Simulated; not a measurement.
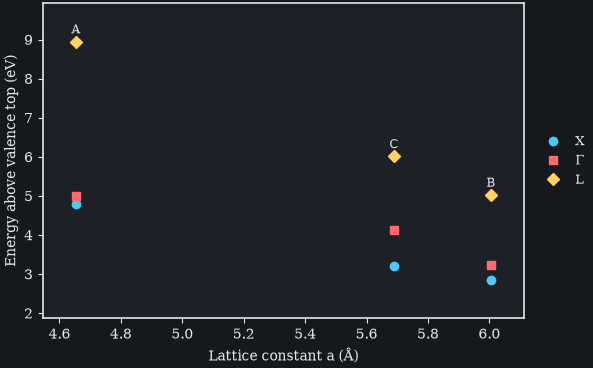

Lowest conduction level at each named k point, counted from the valence-band top at Γ, for three antifluorite-type crystals against the lattice constant, each in its database cell. All by the program with PBEsol, without spin-orbit coupling, no moments; potentials: built-in PAW.

Which letter is which compound? They are Li₂S, Li₂Se and Li₂O.

Answer. A is Li₂O; B is Li₂Se; C is Li₂S.

How does the value at Γ change from O to Se?

Answer. Li₂O 5.00, Li₂S 4.12 and Li₂Se 3.24 eV: it falls at each step to the heavier element.

With the valence top at Γ, which of these have their lowest conduction level there too?

Answer. Not one of them; Li₂O has it at X, Li₂S has it at X and Li₂Se has it at X.

| compound | a (Å) | k mesh | X (eV) | Γ (eV) | L (eV) |
| --- | --- | --- | --- | --- | --- |
| Li₂O | 4.654 | 10×10×10 | 4.79 | 5.00 | 8.95 |
| Li₂S | 5.689 | 8×8×8 | 3.22 | 4.12 | 6.01 |
| Li₂Se | 6.005 | 8×8×8 | 2.84 | 3.24 | 5.02 |

The PAW data sets were made with another functional. LDA, GGA and most meta-GGA functionals understate gaps. Li₂O: the cell comes from a database of computed structures, and whether it is the stable form of this composition wasn't checked. Li₂Se: spin-orbit coupling is left out, which matters for Se. The cells aren't all at rest for this functional, so they lie at different pressures.

Wall times with 3 atoms in the input: PBEsol single point (2 runs), 0.67 to 0.71 s each on 1 to 2 threads; PBEsol band structure, 1 s on 2 threads. They ran on various Arm Neoverse and Intel Xeon processors. Each time covers all that its run computed. The hosts were shared, so the times are rough. The program was a development build.
